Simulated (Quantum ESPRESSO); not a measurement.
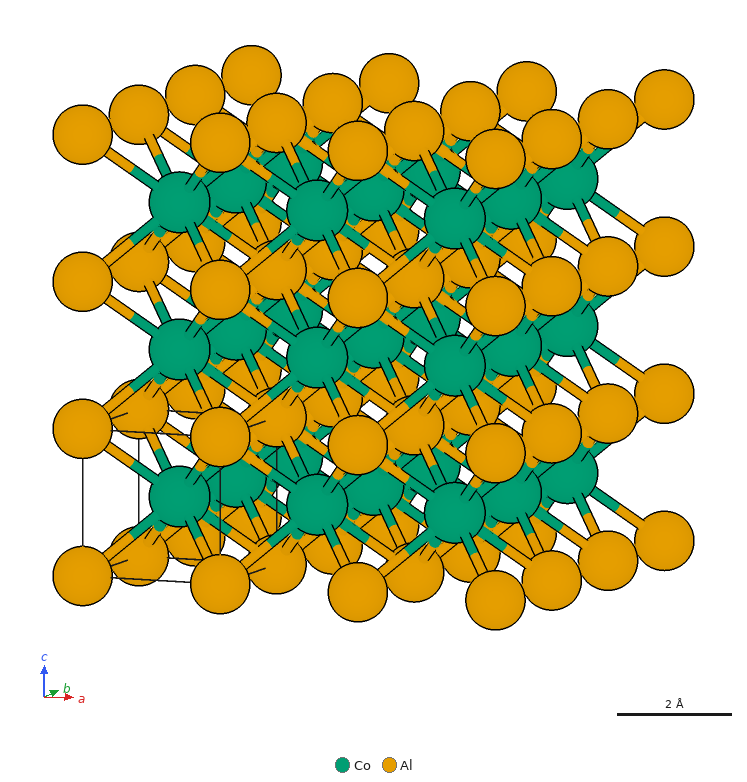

The structure (ball-and-stick view of the cell of the calculation, repeated 3 × 3 × 3, seen slightly off an axis). Near neighbours in the crystal (not all of them lie inside the picture): Co has 8 Al at 2.27 Å; Al has 8 Co at 2.27 Å.

**Relaxation of cell and atoms of AlCo (part 1 of 2)**

The run: relaxation of cell and atoms of AlCo (2 atoms in the cell). Method and program: Kohn-Sham DFT of a periodic cell, PBE with D3(BJ), PseudoDojo 0.4 SR PBEsol stringent, spin-polarised (Quantum ESPRESSO 7.5).

The structure derives from a Materials Project entry. The geometry was changed: volume scaled by 0.8.

### Log
```
This program is part of the open-source Quantum ESPRESSO suite
     for quantum simulation of materials; please cite
         "P. Giannozzi et al., J. Phys.:Condens. Matter 21 395502 (2009);
         "P. Giannozzi et al., J. Phys.:Condens. Matter 29 465901 (2017);
         "P. Giannozzi et al., J. Chem. Phys. 152 154105 (2020);
          URL
     in publications or presentations arising from this work. More details at

     IMPORTANT: XC functional enforced from input :
     Exchange-correlation= PBE
                           (   1   4   3   4   0   0   0)
     Any further DFT definition will be discarded
     Please, verify this is what you really want

     Message from routine setup:
     using ibrav=0 with symmetry is DISCOURAGED, use correct ibrav instead

     Subspace diagonalization in iterative solution of the eigenvalue problem:
     a serial algorithm will be used

     G-vector sticks info
     --------------------
     sticks:   dense  smooth     PW     G-vecs:    dense   smooth      PW
     Sum         805     805    241                17269    17269    2801

     Using Slab Decomposition

     bravais-lattice index     =            0
     lattice parameter (alat)  =       4.9460  a.u.
     unit-cell volume          =     120.9924 (a.u.)^3
     number of atoms/cell      =            2
     number of atomic types    =            2
     number of electrons       =        20.00
     number of Kohn-Sham states=           19
     kinetic-energy cutoff     =     104.0000  Ry
     charge density cutoff     =     416.0000  Ry
     scf convergence threshold =      4.0E-10
     mixing beta               =       0.3000
     number of iterations used =            8  plain     mixing
     energy convergence thresh.=      1.0E-05
     force convergence thresh. =      4.0E-04
     press convergence thresh. =      3.0E-01
     Exchange-correlation= PBE
                           (   1   4   3   4   0   0   0)
     nstep                     =           40

     celldm(1)=   4.945984  celldm(2)=   0.000000  celldm(3)=   0.000000
     celldm(4)=   0.000000  celldm(5)=   0.000000  celldm(6)=   0.000000

     crystal axes: (cart. coord. in units of alat)
               a(1) = (   1.000000   0.000000   0.000000 )
               a(2) = (   0.000000   1.000000   0.000000 )
               a(3) = (   0.000000   0.000000   1.000000 )

     reciprocal axes: (cart. coord. in units 2 pi/alat)
               b(1) = (  1.000000  0.000000  0.000000 )
               b(2) = (  0.000000  1.000000  0.000000 )
               b(3) = (  0.000000  0.000000  1.000000 )

     PseudoPot. # 1 for Co read from file:
     Co.upf
     Pseudo is Norm-conserving + core correction, Zval = 17.0
     Generated using ONCVPSP code by D. R. Hamann
     Using radial grid of 1388 points,  6 beta functions with:
                l(1) =   0
                l(2) =   0
                l(3) =   1
                l(4) =   1
                l(5) =   2
                l(6) =   2

     PseudoPot. # 2 for Al read from file:
     Al.upf
     Pseudo is Norm-conserving + core correction, Zval =  3.0
     Generated using ONCVPSP code by D. R. Hamann
     Using radial grid of 1876 points,  6 beta functions with:
                l(1) =   0
                l(2) =   0
                l(3) =   1
                l(4) =   1
                l(5) =   2
                l(6) =   2

     atomic species   valence    mass     pseudopotential
     Co               17.00    58.93320     Co( 1.00)
     Al                3.00    26.98150     Al( 1.00)

     Starting magnetic structure
     atomic species   magnetization
     Co              0.118
     Al              0.000

     48 Sym. Ops., with inversion, found

   Cartesian axes

     site n.     atom                  positions (alat units)
         1        Co     tau(   1) = (   0.5000000   0.5000000   0.5000000  )
         2        Al     tau(   2) = (   0.0000000   0.0000000   0.0000000  )

     --------------------------------------------
     DFT-D3 Dispersion Correction (3-body terms):
     --------------------------------------------
       Reference C6 values for interpolation:

         atom   Coordination number   C6
         Al         0.000          1081.08
         Al         0.965           875.51
         Al         1.931           513.50
         Al         2.915           307.19
         Co         0.000          1065.56
         Co         1.715           373.09
         Co         2.926           296.13
         Co         7.779           236.57

       Values used:

         atom   Coordination number  R0_AB[au]  C6      C8
         Co        11.586            3.243    236.57  20800.86
         Al        14.139            3.789    307.19  29441.29

         Molecular C6 ( Ry / a.u.^6 ) =      1077.29

     number of k points=    10  Marzari-Vanderbilt smearing, width (Ry)=  0.0100
                       cart. coord. in units 2pi/alat
        k(    1) = (   0.0000000   0.0000000   0.0000000), wk =   0.0080000
        k(    2) = (   0.0000000   0.0000000   0.2000000), wk =   0.0480000
        k(    3) = (   0.0000000   0.0000000   0.4000000), wk =   0.0480000
        k(    4) = (   0.0000000   0.2000000   0.2000000), wk =   0.0960000
        k(    5) = (   0.0000000   0.2000000   0.4000000), wk =   0.1920000
        k(    6) = (   0.0000000   0.4000000   0.4000000), wk =   0.0960000
        k(    7) = (   0.2000000   0.2000000   0.2000000), wk =   0.0640000
        k(    8) = (   0.2000000   0.2000000   0.4000000), wk =   0.1920000
        k(    9) = (   0.2000000   0.4000000   0.4000000), wk =   0.1920000
        k(   10) = (   0.4000000   0.4000000   0.4000000), wk =   0.0640000

     Dense  grid:    17269 G-vectors     FFT dimensions: (  36,  36,  36)

     Generating pointlists ...
     new r_m :   0.3572 (alat units)  1.7669 (a.u.) for type    1
     new r_m :   0.3572 (alat units)  1.7669 (a.u.) for type    2

     Initial potential from superposition of free atoms

     starting charge      19.9974, renormalised to      20.0000
     Starting wfcs are   14 randomized atomic wfcs +    5 random wfcs

     Self-consistent Calculation

     iteration #  1     ecut=   104.00 Ry     beta= 0.30
     Davidson diagonalization with overlap
     ethr =  1.00E-02,  avg # of iterations =  5.0

     Threshold (ethr) on eigenvalues was too large:
     Diagonalizing with lowered threshold

     Davidson diagonalization with overlap
     ethr =  6.73E-04,  avg # of iterations =  1.3

     total energy              =    -312.84042509 Ry
     estimated scf accuracy    <       0.13355555 Ry

     total magnetization       =     0.21 Bohr mag/cell
     absolute magnetization    =     0.53 Bohr mag/cell

     iteration #  2     ecut=   104.00 Ry     beta= 0.30
     Davidson diagonalization with overlap
     ethr =  6.68E-04,  avg # of iterations =  1.4

     total energy              =    -312.85387370 Ry
     estimated scf accuracy    <       0.07040432 Ry

     total magnetization       =     0.14 Bohr mag/cell
     absolute magnetization    =     0.43 Bohr mag/cell

     iteration #  3     ecut=   104.00 Ry     beta= 0.30
     Davidson diagonalization with overlap
     ethr =  3.52E-04,  avg # of iterations =  1.3

     total energy              =    -312.86720691 Ry
     estimated scf accuracy    <       0.03666372 Ry

     total magnetization       =     0.12 Bohr mag/cell
     absolute magnetization    =     0.36 Bohr mag/cell

     iteration #  4     ecut=   104.00 Ry     beta= 0.30
     Davidson diagonalization with overlap
     ethr =  1.83E-04,  avg # of iterations =  1.0

     total energy              =    -312.87096614 Ry
     estimated scf accuracy    <       0.00213002 Ry

     total magnetization       =    -0.01 Bohr mag/cell
     absolute magnetization    =     0.14 Bohr mag/cell

     iteration #  5     ecut=   104.00 Ry     beta= 0.30
     Davidson diagonalization with overlap
     ethr =  1.07E-05,  avg # of iterations =  2.2

     total energy              =    -312.87148889 Ry
     estimated scf accuracy    <       0.00219084 Ry

     total magnetization       =    -0.01 Bohr mag/cell
     absolute magnetization    =     0.06 Bohr mag/cell

     iteration #  6     ecut=   104.00 Ry     beta= 0.30
     Davidson diagonalization with overlap
     ethr =  1.07E-05,  avg # of iterations =  1.0

     total energy              =    -312.87174944 Ry
     estimated scf accuracy    <       0.00008634 Ry

     total magnetization       =    -0.01 Bohr mag/cell
     absolute magnetization    =     0.04 Bohr mag/cell

     iteration #  7     ecut=   104.00 Ry     beta= 0.30
     Davidson diagonalization with overlap
     ethr =  4.32E-07,  avg # of iterations =  1.3

     total energy              =    -312.87176813 Ry
     estimated scf accuracy    <       0.00003844 Ry

     total magnetization       =    -0.00 Bohr mag/cell
     absolute magnetization    =     0.02 Bohr mag/cell

     iteration #  8     ecut=   104.00 Ry     beta= 0.30
     Davidson diagonalization with overlap
     ethr =  1.92E-07,  avg # of iterations =  1.4

     total energy              =    -312.87178010 Ry
     estimated scf accuracy    <       0.00000081 Ry

     total magnetization       =    -0.00 Bohr mag/cell
     absolute magnetization    =     0.00 Bohr mag/cell

     iteration #  9     ecut=   104.00 Ry     beta= 0.30
     Davidson diagonalization with overlap
     ethr =  4.05E-09,  avg # of iterations =  2.0

     total energy              =    -312.87178021 Ry
     estimated scf accuracy    <       0.00000123 Ry

     total magnetization       =    -0.00 Bohr mag/cell
     absolute magnetization    =     0.00 Bohr mag/cell

     iteration # 10     ecut=   104.00 Ry     beta= 0.30
     Davidson diagonalization with overlap
     ethr =  4.05E-09,  avg # of iterations =  1.0

     total energy              =    -312.87178038 Ry
     estimated scf accuracy    <          6.4E-09 Ry

     total magnetization       =    -0.00 Bohr mag/cell
     absolute magnetization    =     0.00 Bohr mag/cell

[... 64 further cycles ...]
     iteration #  3     ecut=   104.00 Ry     beta= 0.30
     Davidson diagonalization with overlap
     ethr =  7.32E-04,  avg # of iterations =  1.0

     total energy              =    -312.92920332 Ry
     estimated scf accuracy    <       0.00942913 Ry

     total magnetization       =     0.00 Bohr mag/cell
     absolute magnetization    =     0.00 Bohr mag/cell

     iteration #  4     ecut=   104.00 Ry     beta= 0.30
     Davidson diagonalization with overlap
     ethr =  4.71E-05,  avg # of iterations =  2.0

     WARNING: integrated charge=    20.00000578, expected=    20.00000000

     total energy              =    -312.93013290 Ry
     estimated scf accuracy    <       0.00267060 Ry

     total magnetization       =     0.00 Bohr mag/cell
     absolute magnetization    =     0.00 Bohr mag/cell

     iteration #  5     ecut=   104.00 Ry     beta= 0.30
     Davidson diagonalization with overlap
     ethr =  1.34E-05,  avg # of iterations =  1.1

     total energy              =    -312.93042380 Ry
     estimated scf accuracy    <       0.00017751 Ry

     total magnetization       =     0.00 Bohr mag/cell
     absolute magnetization    =     0.00 Bohr mag/cell

     iteration #  6     ecut=   104.00 Ry     beta= 0.30
     Davidson diagonalization with overlap
     ethr =  8.88E-07,  avg # of iterations =  2.0

     total energy              =    -312.93045006 Ry
     estimated scf accuracy    <       0.00003982 Ry

     total magnetization       =    -0.00 Bohr mag/cell
     absolute magnetization    =     0.00 Bohr mag/cell

     iteration #  7     ecut=   104.00 Ry     beta= 0.30
     Davidson diagonalization with overlap
     ethr =  1.99E-07,  avg # of iterations =  1.0

     total energy              =    -312.93045020 Ry
     estimated scf accuracy    <       0.00000380 Ry

     total magnetization       =    -0.00 Bohr mag/cell
     absolute magnetization    =     0.00 Bohr mag/cell

     iteration #  8     ecut=   104.00 Ry     beta= 0.30
     Davidson diagonalization with overlap
     ethr =  1.90E-08,  avg # of iterations =  2.0

     total energy              =    -312.93045089 Ry
     estimated scf accuracy    <       0.00000009 Ry

     total magnetization       =    -0.00 Bohr mag/cell
     absolute magnetization    =     0.00 Bohr mag/cell

     iteration #  9     ecut=   104.00 Ry     beta= 0.30
     Davidson diagonalization with overlap
     ethr =  4.71E-10,  avg # of iterations =  2.1

     total energy              =    -312.93045089 Ry
     estimated scf accuracy    <       0.00000005 Ry
```

Cost: the PBE+D3(BJ) cell relaxation behind this (2 atoms in its input) took 60 s of wall time on one thread of Intel Xeon 6975P-C (Granite Rapids). Launch command: `OMP_NUM_THREADS=1 pw.x -in pw.in > pw.out`. The host was shared with other jobs.
